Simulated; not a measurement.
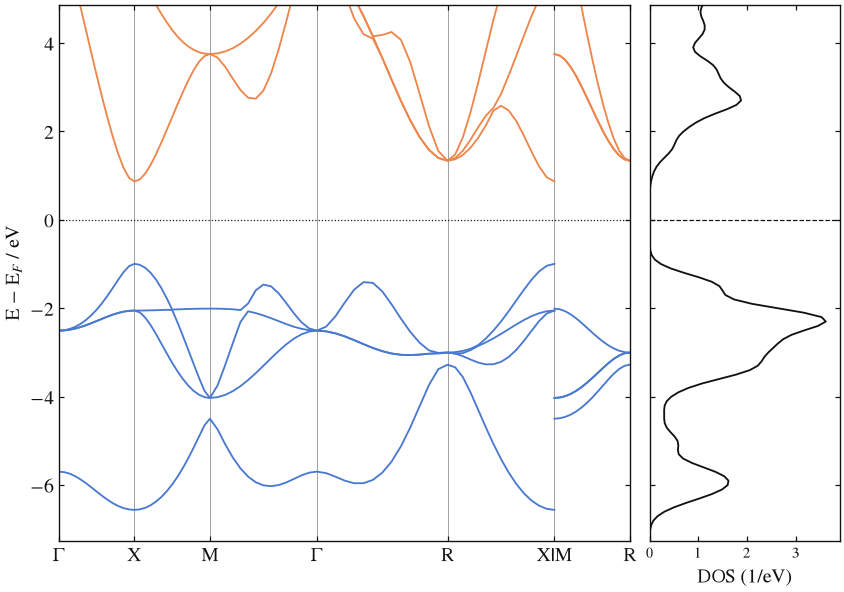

Band structure and density of states. Energies are counted from the Fermi level. The DOS curve is built from the levels of the k mesh with Gaussians 0.55 eV wide, which also blur the band edges; ripples of that width can come from the mesh.

What lattice type does the k path imply?

Answer. A simple cubic lattice: the path Γ–X–M–Γ–R–X|M–R runs through the special points of its Brillouin zone.

System: CsCl-type TlCl, space group Pm-3m (No. 221), 2 atoms in the cell.

```
Tl Cl
1.0
     3.83400    0.00000    0.00000
     0.00000    3.83400    0.00000
     0.00000    0.00000    3.83400
Tl Cl
1 1
Direct
  0.00000 0.00000 0.00000
  0.50000 0.50000 0.50000
```

Computed with an electronic-structure code: LDA, built-in PAW, no spin polarisation, no spin-orbit coupling, 7×7×7 k mesh, 420 eV cutoff, Fermi-Dirac smearing of 0.05 eV.

Is there a gap? Give its size, its kind and where the band edges lie.

Answer. The material is gapped. The gap along this path is 1.86 eV and direct: both edges lie at X.

How many bands meet at the valence-band top?

Answer. The top valence level at X is a single band, not degenerate (spin aside).

Spin-orbit coupling is left out, which matters for Tl. The PAW data sets were made with another functional. The cell is at −3 GPa in this functional.

Cost: a run of the LDA band structure behind this (2 atoms in its input) took 2.9 s of wall time on one thread of Intel Xeon at 2.3 GHz, with a peak memory of 0.33 GiB. The command was `dft run input.yaml --threads 1 --pin off --max-ram 3584MiB --backend cpu --events-out ev --progress --plain --runs-dir out`. The host was shared, and the program was a development build.
